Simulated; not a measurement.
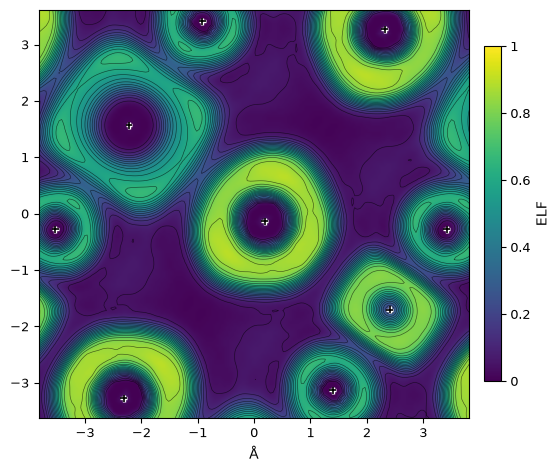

The electron localisation function on a plane through atoms (crosses mark nuclei in the plane).

All numbers below come from DFT, r2SCAN, plane-wave PAW, default files, scalar-relativistic.

Candidates:
A. LuH3O3, a = 6.23 Å, b = 6.23 Å, c = 3.46 Å, α = 90.00°, β = 90.00°, γ = 120.00°. Space group P6₃/m; a cell that goes back to a database of computed crystals (as listed there, or changed since), not necessarily the ambient phase; not relaxed (largest force 0.5 eV/Å); computed pressure about −2 GPa in this cell.
B. Ba4Ti4TeO11 (cell with a defect), a = 6.94 Å, b = 6.94 Å, c = 6.94 Å, α = 109.47°, β = 109.47°, γ = 109.47°. Computed pressure about 22 GPa in this cell; computed without spin polarisation.

### Which system is this?

Candidate B: Ba4Ti4TeO11 on the (100) plane of the calculation cell, which holds Ba, Ti, Te and O. Ti–O (1.75 Å): the ELF peaks at about 0.80 in the valence shell of O, 0.5 Å from its nucleus, and drops to about 0.25 between the two atoms: no localised pair shows between them. Ti–Te (2.26 Å): the ELF is about 0.50 at the midpoint.

Cost: of two timed runs behind this (inputs of 14 to 20 atoms), the shorter needed 34 s of wall time and the longer 51 s, on one thread of Arm Neoverse V2. Launch command of the longer: `dft run input.yaml --threads 1 --pin off --max-ram 3072MiB --backend cpu --events-out ev --progress --plain --runs-dir out`. The hosts were shared, and the program was a development build.
